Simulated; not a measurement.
Single-point calculation, with input and output: Hf$_{18}$N$_{23}$ (part 1 of 3)

- system: Hf$_{18}$N$_{23}$ (defect cell, 41 atoms in the cell)
- method: DFT PBE, scalar-relativistic, plane waves, PAW, spin-polarised

The structure derives from a Materials Project entry.

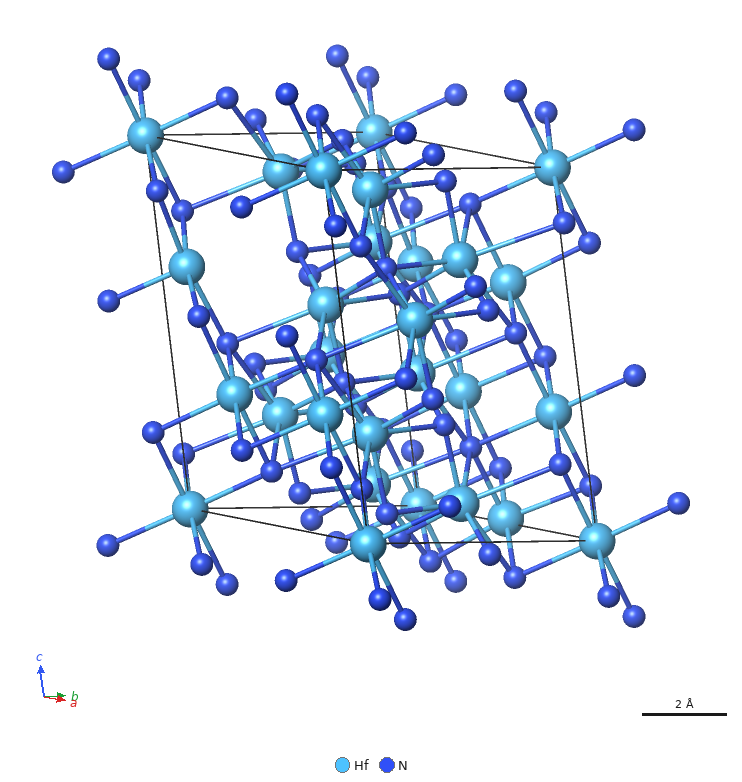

Fig. 1: The structure (ball-and-stick view of the cell of the calculation, seen at an oblique angle; bonded neighbours outside the cell are drawn too). An atom can appear more than once, as a periodic image.

**Input file**
```yaml
crystal:
  lattice:
    - [-3.40919, -5.904891, -1.0e-06]
    - [0.0, 1.968297, -8.411592]
    - [8.522975, -2.952445, 0.0]
  atoms:
    - { symbol: Hf, position: [0.8211024546, 0.32906511, 0.9285145958], spin: 0.2 }
    - { symbol: Hf, position: [0.4799993335, 0.3335359451, 0.5878698923], spin: 0.2 }
    - { symbol: Hf, position: [0.1472137308, 0.3300815995, 0.2610802947] }
    - { symbol: Hf, position: [0.3121051004, 0.3348593258, 0.9287625189], spin: 0.2 }
    - { symbol: Hf, position: [0.9815386682, 0.334036655, 0.5937716818] }
    - { symbol: Hf, position: [0.6489032322, 0.3323977475, 0.2580977795] }
    - { symbol: Hf, position: [0.3549135425, 0.6726967339, 0.7421948117] }
    - { symbol: Hf, position: [0.0178961833, 0.6649555014, 0.4086293079] }
    - { symbol: Hf, position: [0.6858424031, 0.6654639817, 0.0724254866] }
    - { symbol: Hf, position: [0.8487687015, 0.6629640726, 0.7405674669] }
    - { symbol: Hf, position: [0.5200826582, 0.6670616054, 0.4059475461] }
    - { symbol: Hf, position: [0.1871082622, 0.6678383423, 0.0773085718] }
    - { symbol: Hf, position: [0.0015028983, -0.001142951, -0.0010205849] }
    - { symbol: Hf, position: [0.673500445, -0.0049913105, 0.660596966], spin: 0.2 }
    - { symbol: Hf, position: [0.3318644608, 1.0023701376, 0.336974354] }
    - { symbol: Hf, position: [0.5009107256, -0.0072913343, 0.0125779981], spin: 0.2 }
    - { symbol: Hf, position: [0.1523284019, -0.0037536861, 0.6617701916], spin: 0.2 }
    - { symbol: Hf, position: [0.8360406984, 1.0027172346, 0.3296498979] }
    - { symbol: "N", position: [0.1484198925, 0.1373657582, 0.4549260524] }
    - { symbol: "N", position: [0.8207258534, 0.1368941334, 0.1285401999] }
    - { symbol: "N", position: [0.9816176695, 0.1362110287, 0.7941400562] }
    - { symbol: "N", position: [0.6499827065, 0.1351772874, 0.4582241875] }
    - { symbol: "N", position: [0.3164792892, 0.1353113556, 0.1285527741] }
    - { symbol: "N", position: [0.278614582, 0.3903574504, 0.7115177679] }
    - { symbol: "N", position: [0.9440905336, 0.3989750501, 0.3788940424] }
    - { symbol: "N", position: [0.6106783528, 0.3929342196, 0.040231489] }
    - { symbol: "N", position: [0.7724892064, 0.3925980941, 0.7128997234] }
    - { symbol: "N", position: [0.4449871831, 0.3995340265, 0.3750351759] }
    - { symbol: "N", position: [0.1124748043, 0.4017571651, 0.0485515463] }
    - { symbol: "N", position: [0.8937863436, 0.6060237814, 0.9561215105] }
    - { symbol: "N", position: [0.5547323503, 0.6032222341, 0.621073401] }
    - { symbol: "N", position: [0.2244896755, 0.6059677923, 0.2924253939] }
    - { symbol: "N", position: [0.3891236509, 0.6036158968, 0.9554697383] }
    - { symbol: "N", position: [0.0574318367, 0.6012069606, 0.6253456468] }
    - { symbol: "N", position: [0.7239792214, 0.6023022547, 0.2872779622] }
    - { symbol: "N", position: [0.6802425203, 0.8650732807, 0.872562181] }
    - { symbol: "N", position: [0.353756623, 0.869167063, 0.5488713459] }
    - { symbol: "N", position: [0.0189554968, 0.8642907584, 0.2068673145] }
    - { symbol: "N", position: [0.1967209646, 0.8725225417, 0.8702835329] }
    - { symbol: "N", position: [0.8533701028, 0.8647108336, 0.543192452] }
    - { symbol: "N", position: [0.5196111008, 0.8628173447, 0.205875501] }
magnetization:
  spin_polarized: true
basis:
  ecutwfc: 420
  fft_grid_basis: typed
kpoints:
  mp_grid: { grid: [2, 2, 2] }
hamiltonian:
  xc: pbe
  pseudopotentials: { kind: paw }
scf:
  occupations: { method: gaussian, width: 0.05 }
output:
  forces: true
  stress: false
  eigenvalues: true
  bader: true
  write_density: true
  volumetric_format: npy
  populations: true
```

Command:
```bash
dft run input.yaml --threads 4 --pin off --max-ram 10240MiB --backend cpu --events-out ev --progress --plain --runs-dir out
```

**Output**
```
Engine: dft, aarch64-unknown-linux-gnu
Pseudopotentials: kind: paw
Pseudopotential: Hf, paw, valence charge 26, recommended cutoff 420 eV (normal), Hf.paw
Pseudopotential: N, paw, valence charge 5, recommended cutoff 420 eV (normal), N.paw
Functional definition: PBE
  parameter kappa = 0.804
  parameter beta = 0.06672455060314922
  exchange = pbe_x(kappa = kappa, mu = beta*pi^2/3)
  correlation = pbe_c(beta = beta)
Crystal: 41 atoms, lattice volume = 507.999 Å³
Basis set: ecut = 420 eV, 9963 PW (Γ), exchange–correlation on 96×120×128 points (8 copies of the dense FFT grid, shifted against one another)
Bands: 351, of which v1, the nominal top of the filled ones, is band 292 counted from 1 (291 counted from 0)
Symmetry: 1 space group operations
Space group: P1 (ITA 1), of the structure as read, at distance tolerance 8.0e-5 Å
Magnetic group: BNS 1.1 (UNI 1), of the structure as read, at distance tolerance 8.0e-5 Å
k-points: 8
Non-local potential: Hf, projectors of the file, l = 0: 3, l = 1: 2, l = 2: 2, l = 3: 3
Non-local potential: N, projectors of the file, l = 0: 2, l = 1: 2, l = 2: 1
PAW form: soft (Blöchl's): semilocal exchange-correlation on the pseudo side does not see the compensation charge
PAW one-centre angular grid: Hf, 590 points (default); XC on 64 Gauss nodes
PAW one-centre angular grid: N, 110 points (default); XC on 64 Gauss nodes
Initial density: superposition of atomic densities (chi_scale 0.1, normalization cell, long waves kept (reshape's long-wave potential 0.39 eV rms))
Starting moments: Σ|m| = 1.2 μB on 6 of 41 sites
Initial wavefunctions: pseudopotential atomic-orbital guess
Functional: x = pbe(κ = 0.804, μ = 0.2195149727645171), c = pbe(β = 0.06672455060314922)
SCF iter   1: F=—  HF=-291885.030333 eV  |F-HF|=—  |Δ(HF+E_count)|=         —  Δρ=4.06e-2 (↑4.03e-2 ↓4.06e-2)  dr2=3.54e1  dr2_m=1.96e-2  M=0.221 μB ∫|m|=0.301 μB  β_m=0.30  ethr=3.10e-3  ⟨swp⟩=4.4  Hψ=15681  notcnv=0  defer=72
Mixer restart at iter 1: flushing history
preconditioner: auto → Kerker (q_TF=auto, 2.792 Å⁻¹)  [metal: Δε(μ)=0.001 eV  Ē_g=17.704 eV  σ=0.050 eV  W_gap=0.01  n_scr=184 (ndim 8)  ℏωp=38.5 eV  f_vac=0.000  D(μ)=10.03/eV (n_scr^D=54)]
spin=Collinear: Kerker preconditioning applied to the charge; magnetization (m = ρ↑ − ρ↓) channel mixes plain (no charge-response kernel on spin).
SCF iter   2: F=—  HF=-291879.710137 eV  |F-HF|=—  |Δ(HF+E_count)|=    5.32e0  Δρ=2.66e-2 (↑2.64e-2 ↓2.66e-2)  dr2=1.46e1  dr2_m=1.03e-2  M=0.187 μB ∫|m|=0.259 μB  β_m=0.52  ethr=3.10e-3  ⟨swp⟩=2.0  Hψ=7138  notcnv=0  defer=788
SCF iter   3: F=—  HF=-291876.965144 eV  |F-HF|=—  |Δ(HF+E_count)|=    2.74e0  Δρ=9.91e-3 (↑9.79e-3 ↓9.91e-3)  dr2=2.40e0  dr2_m=6.74e-4  M=0.146 μB ∫|m|=0.186 μB  β_m=0.76  ethr=2.50e-3  ⟨swp⟩=2.0  Hψ=9209  notcnv=0  defer=825
SCF iter   4: F=—  HF=-291876.762172 eV  |F-HF|=—  |Δ(HF+E_count)|=   2.03e-1  Δρ=2.38e-3 (↑2.38e-3 ↓2.36e-3)  dr2=3.31e-1  dr2_m=3.91e-5  M=0.123 μB ∫|m|=0.146 μB  β_m=0.67  ethr=4.11e-4  ⟨swp⟩=2.4  Hψ=8857  notcnv=0  defer=816
SCF iter   5: F=—  HF=-291876.696401 eV  |F-HF|=—  |Δ(HF+E_count)|=   6.58e-2  Δρ=1.71e-3 (↑1.71e-3 ↓1.69e-3)  dr2=1.80e-1  dr2_m=3.41e-5  M=0.113 μB ∫|m|=0.135 μB  β_m=0.72  ethr=5.69e-5  ⟨swp⟩=2.0  Hψ=10308  notcnv=0  defer=816
SCF iter   6: F=—  HF=-291876.690557 eV  |F-HF|=—  |Δ(HF+E_count)|=   5.84e-3  Δρ=7.17e-4 (↑7.17e-4 ↓7.17e-4)  dr2=5.65e-2  dr2_m=1.83e-5  M=0.088 μB ∫|m|=0.107 μB  β_m=0.86  ethr=3.08e-5  ⟨swp⟩=3.0  Hψ=8788  notcnv=0  defer=816
SCF iter   7: F=—  HF=-291876.685189 eV  |F-HF|=—  |Δ(HF+E_count)|=   5.37e-3  Δρ=3.32e-4 (↑3.24e-4 ↓3.32e-4)  dr2=1.41e-2  dr2_m=7.39e-6  M=0.063 μB ∫|m|=0.077 μB  β_m=0.88  ethr=9.70e-6  ⟨swp⟩=2.0  Hψ=6648  notcnv=0  defer=816
SCF iter   8: F=—  HF=-291876.683913 eV  |F-HF|=—  |Δ(HF+E_count)|=   1.28e-3  Δρ=2.80e-4 (↑2.70e-4 ↓2.80e-4)  dr2=4.77e-3  dr2_m=4.25e-6  M=0.047 μB ∫|m|=0.057 μB  β_m=0.74  ethr=2.42e-6  ⟨swp⟩=2.0  Hψ=10042  notcnv=0  defer=816
SCF iter   9: F=—  HF=-291876.682533 eV  |F-HF|=—  |Δ(HF+E_count)|=   1.38e-3  Δρ=1.22e-4 (↑1.13e-4 ↓1.22e-4)  dr2=8.82e-4  dr2_m=2.25e-6  M=0.035 μB ∫|m|=0.042 μB  β_m=0.73  ethr=8.19e-7  ⟨swp⟩=2.0  Hψ=10284  notcnv=0  defer=816
SCF iter  10: F=—  HF=-291876.682371 eV  |F-HF|=—  |Δ(HF+E_count)|=   1.63e-4  Δρ=7.03e-5 (↑6.79e-5 ↓7.03e-5)  dr2=1.92e-4  dr2_m=1.31e-6  M=0.026 μB ∫|m|=0.032 μB  β_m=0.75  ethr=1.51e-7  ⟨swp⟩=2.0  Hψ=10284  notcnv=0  defer=816
SCF iter  11: F=—  HF=-291876.682409 eV  |F-HF|=—  |Δ(HF+E_count)|=   3.86e-5  Δρ=3.77e-5 (↑3.77e-5 ↓3.55e-5)  dr2=7.46e-5  dr2_m=8.61e-7  M=0.021 μB ∫|m|=0.025 μB  β_m=0.88  ethr=3.29e-8  ⟨swp⟩=2.0  Hψ=10236  notcnv=0  defer=816
SCF iter  12: F=—  HF=-291876.682361 eV  |F-HF|=—  |Δ(HF+E_count)|=   4.82e-5  Δρ=1.93e-5 (↑1.93e-5 ↓1.72e-5)  dr2=1.43e-5  dr2_m=4.57e-7  M=0.015 μB ∫|m|=0.019 μB  β_m=0.94  ethr=1.28e-8  ⟨swp⟩=2.0  Hψ=6748  notcnv=0  defer=816
SCF iter  13: F=—  HF=-291876.682363 eV  |F-HF|=—  |Δ(HF+E_count)|=   2.22e-6  Δρ=1.38e-5 (↑1.23e-5 ↓1.38e-5)  dr2=4.33e-6  dr2_m=2.71e-7  M=0.012 μB ∫|m|=0.015 μB  β_m=0.85  ethr=2.45e-9  ⟨swp⟩=2.0  Hψ=10236  notcnv=0  defer=816
SCF iter  14: F=—  HF=-291876.682364 eV  |F-HF|=—  |Δ(HF+E_count)|=   1.45e-7  Δρ=8.41e-6 (↑8.39e-6 ↓8.41e-6)  dr2=1.37e-6  dr2_m=1.93e-7  M=0.010 μB ∫|m|=0.012 μB  β_m=0.83  ethr=7.42e-10  ⟨swp⟩=2.0  Hψ=10237  notcnv=0  defer=816
SCF iter  15: F=—  HF=-291876.682364 eV  |F-HF|=—  |Δ(HF+E_count)|=   6.63e-7  Δρ=6.46e-6 (↑6.46e-6 ↓6.07e-6)  dr2=5.19e-7  dr2_m=1.15e-7  M=0.008 μB ∫|m|=0.010 μB  β_m=0.79  ethr=2.34e-10  ⟨swp⟩=2.0  Hψ=10238  notcnv=0  defer=816
SCF iter  16: F=—  HF=-291876.682365 eV  |F-HF|=—  |Δ(HF+E_count)|=   5.11e-7  Δρ=4.32e-6 (↑4.32e-6 ↓4.32e-6)  dr2=9.31e-8  dr2_m=6.58e-8  M=0.006 μB ∫|m|=0.007 μB  β_m=0.83  ethr=8.90e-11  ⟨swp⟩=2.9  Hψ=10254  notcnv=0  defer=816
SCF iter  17: F=—  HF=-291876.682365 eV  |F-HF|=—  |Δ(HF+E_count)|=   4.49e-7  Δρ=3.05e-6 (↑3.05e-6 ↓3.02e-6)  dr2=5.02e-8  dr2_m=3.25e-8  M=0.004 μB ∫|m|=0.005 μB  β_m=0.78  ethr=1.60e-11  ⟨swp⟩=3.0  Hψ=10872  notcnv=0  defer=816
SCF iter  18: F=—  HF=-291876.682365 eV  |F-HF|=—  |Δ(HF+E_count)|=   1.99e-7  Δρ=2.16e-6 (↑2.16e-6 ↓1.96e-6)  dr2=3.08e-8  dr2_m=1.63e-8  M=0.003 μB ∫|m|=0.004 μB  β_m=0.78  ethr=8.61e-12  ⟨swp⟩=3.0  Hψ=10564  notcnv=0  defer=816
SCF iter  19: F=—  HF=-291876.682365 eV  |F-HF|=—  |Δ(HF+E_count)|=   8.25e-8  Δρ=1.59e-6 (↑1.59e-6 ↓1.57e-6)  dr2=2.02e-8  dr2_m=9.60e-9  M=0.002 μB ∫|m|=0.003 μB  β_m=0.77  ethr=5.28e-12  ⟨swp⟩=3.0  Hψ=10310  notcnv=0  defer=816
SCF iter  20: F=—  HF=-291876.682366 eV  |F-HF|=—  |Δ(HF+E_count)|=   7.01e-8  Δρ=1.06e-6 (↑9.35e-7 ↓1.06e-6)  dr2=1.44e-8  dr2_m=3.81e-9  M=0.001 μB ∫|m|=0.002 μB  β_m=0.89  ethr=3.46e-12  ⟨swp⟩=3.0  Hψ=10809  notcnv=0  defer=816
SCF iter  21: F=—  HF=-291876.682366 eV  |F-HF|=—  |Δ(HF+E_count)|=   2.82e-8  Δρ=5.84e-7 (↑5.48e-7 ↓5.84e-7)  dr2=4.90e-9  dr2_m=1.05e-9  M=0.001 μB ∫|m|=0.001 μB  β_m=0.94  ethr=2.46e-12  ⟨swp⟩=8.9  Hψ=24052  notcnv=0
SCF iter  22: F=-291876.682366 eV  HF=-291876.682366 eV  |F-HF|=1.51e-9  |Δ(HF+E_count)|=   1.32e-8  Δρ=3.74e-7 (↑3.74e-7 ↓3.52e-7)  dr2=2.45e-9  dr2_m=2.79e-10  M=0.000 μB ∫|m|=0.001 μB  ethr=1.00e-12  ⟨swp⟩=3.0  Hψ=14958  notcnv=0
SCF 1 converged in 22 iterations: F = -291876.682366 eV  dr2 = 2.45e-9
  greatest PAW one-centre occupation: 0.999 electrons in one spin orbital (limit 2), on the Hf atom at site 12 (counted from 0), in its partial waves of l = 0
```

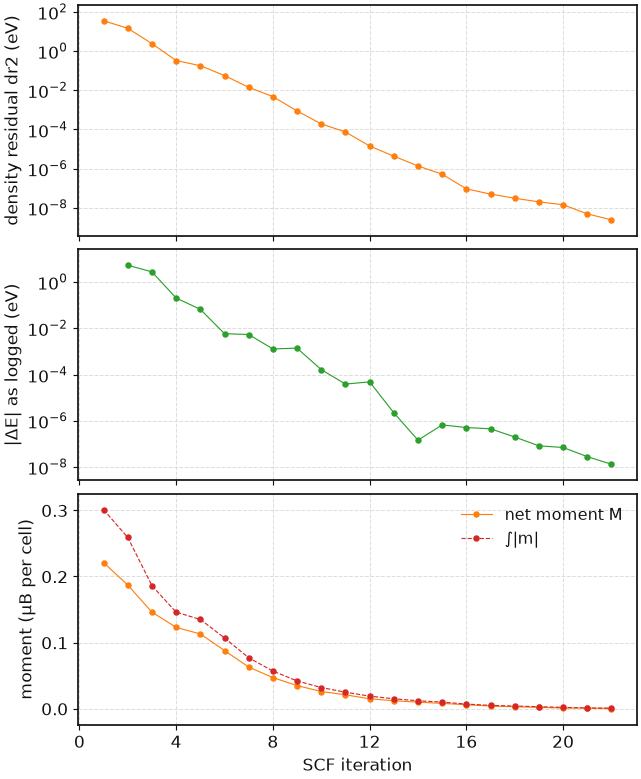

Fig. 2: Convergence of the self-consistent field: density residual dr2, size of the energy change and magnetic moment against the SCF iteration. The residual falls at every step. The net moment goes from 0.2 to 0.0 μB per cell, and ∫|m| falls to zero.

```
WARN: the starting moments were not kept: the SCF closed with an absolute magnetisation of 5.5e-4 μB, where they sum to 1.2 μB in size (6 sites). That is at most 0.1 of that sum. Measured as dr2_m measures the in/out step, that magnetisation stands 8.9e-9 eV from none, at or under the dr2_threshold of 1.0e-7 eV: it is no larger than a step whose dr2_m would equal this threshold. The system may hold no moment; this SCF shows only that its start led to no more than that. To try another start: raise the starting moments (crystal.atoms[].spin, magnetization.per_species, magnetization.initial_magnetization, or on a non-collinear deck that types none of these the spinor_matrix: blocks that start its atoms; where the total moment is fixed, keep their sum and leave initial_magnetization as it is; typed ones take the place of any that the run laid by itself, positive ones on a crystal's lanthanoids without a Hubbard term where scf.initial_density.shell_occupations: [] is typed) or, if the notice of its spin-set hold's release reads "site moments contracting" or "site moments show no strong build", lengthen the hold (scf.mixing.spin_hold: { on: { confirm: 4 } }). Each may lead to a state that holds a moment. A second SCF, from the converged charge density, with the starting moments and any scf.initial_density.shell_occupations laid on it anew, would have followed, and was not run: the deck does not ask for one (magnetization.retry_lost_moments is false, the default). To let it run, set magnetization.retry_lost_moments: true and run the deck again, where that key's refused combinations let it; where memory then withholds it, that run's warning says so.
SCF converged after 22 iterations
Magnetization: 0.0005 μB (291.5002 up, 291.4998 down)
Absolute magnetization: 0.0006 μB (∫|ρ↑−ρ↓|, with the PAW one-centre terms)
Spin contamination: 0.0000 ħ² per cell (⟨S²⟩ above its minimum at these occupations)
Per-site moments (μB) at R_I (Å): [(4.816690410499171e-6, 0.8359398950982067), (-1.1870893997108307e-6, 0.836390486693791), (6.366364361987203e-7, 0.8430791948716079), (9.608155250446339e-6, 0.838029276337125), (2.2881023376825774e-7, 0.8421530116038377), (9.433298843659744e-7, 0.8416734499515394), (2.0980316218138414e-6, 0.8421256379905157), (6.273120537951015e-7, 0.8356747675723061), (1.0068021958056336e-6, 0.8396772133122481), (1.2695643886414065e-6, 0.8345389491036664), (5.828770547187845e-7, 0.836136759085401), (2.7860381274576134e-6, 0.8390125244147969), (9.270894429263145e-6, 0.9348265682038578), (2.811352252301187e-5, 0.8990624509653732), (1.0353600984431975e-5, 0.9177515521083859), (1.4982892675649547e-5, 0.8827394304821096), (3.327158501121794e-5, 0.8915033713360118), (5.216394980879181e-6, 0.9163460549706306), (5.363852747769951e-7, 0.9177515521083859), (-1.9483616871412058e-6, 0.9163460549706306), (-2.0382049040851664e-6, 0.9322593408705965), (-9.912772864616668e-7, 0.9333490048811749), (-9.20131482264123e-7, 0.9324328642514714), (3.915223631071007e-6, 0.8386471801424166), (2.9364443731414576e-7, 0.8421530116038377), (8.634157617192824e-8, 0.8407582597651474), (3.37690314727053e-6, 0.8425463556542975), (1.5409172707892612e-7, 0.836390486693791), (7.593792521963793e-6, 0.8359398950982067), (5.91313892279096e-7, 0.8345389491036664), (1.3500287167690549e-6, 0.8392577800828709), (9.614311562543813e-7, 0.8356747675723061), (1.9428757405507355e-6, 0.8421256379905157), (9.35940821310241e-7, 0.8418097297655951), (1.5199276304306255e-6, 0.8397397860102406), (3.6637259830229835e-6, 0.9419002246929278), (8.116489454514345e-6, 0.9243367101326078), (1.4578649759638089e-6, 0.9338461843369963), (7.97817208874551e-6, 0.9198262552087868), (-3.3336904565741207e-6, 0.8915033713360118), (5.329183992275511e-7, 0.8827394304821096)]
Free energy (F): -291876.682366 eV
Harris-Foulkes:  -291876.682366 eV  (|F-HF|=1.51e-9)
Internal energy: -291876.672640 eV  (E = F + TS)
E sigma→0 (E₀):  -291876.677503 eV
Entropy (-TS):   -0.009725 eV (-0.237 meV/atom)
Fermi energy:    19.756064 eV
--- Per-component energies (eV) ---
  E_band       = 1291.514500
  E_kinetic    = 10618.397743
  E_local      = -96421.175220  (includes V_loc(G=0)·N_el)
  E_nonlocal   = -21329.125766
  E_hartree    = 44902.305470
  E_xc         = -6793.843362
  E_vxc        = -6563.928478  (∫ρ·V_xc dr)
  E_paw        = -127621.744288  (= ΣΔE_a)
  E_vpaw       = 25182.731234  (= ΣTr[D̂ρ^β])
  E_aug_tail   = 0.002210  (compensation charges beyond the density's cutoff)
  E_ewald      = -95231.489427
  E_smearing   = -0.009725  (= −TS)
  E_closure    = -0.000000  (closes the sum)
  Σ components = -291876.682366   (vs F -291876.682366, Δ=0.00e0)
```

Run time: the run behind this (41 atoms in its input) needed 5.2 min of wall time on 4 threads of Arm Neoverse V2, with a peak memory of 4.6 GiB. The host was shared, so the time is rough. The program was a development build.
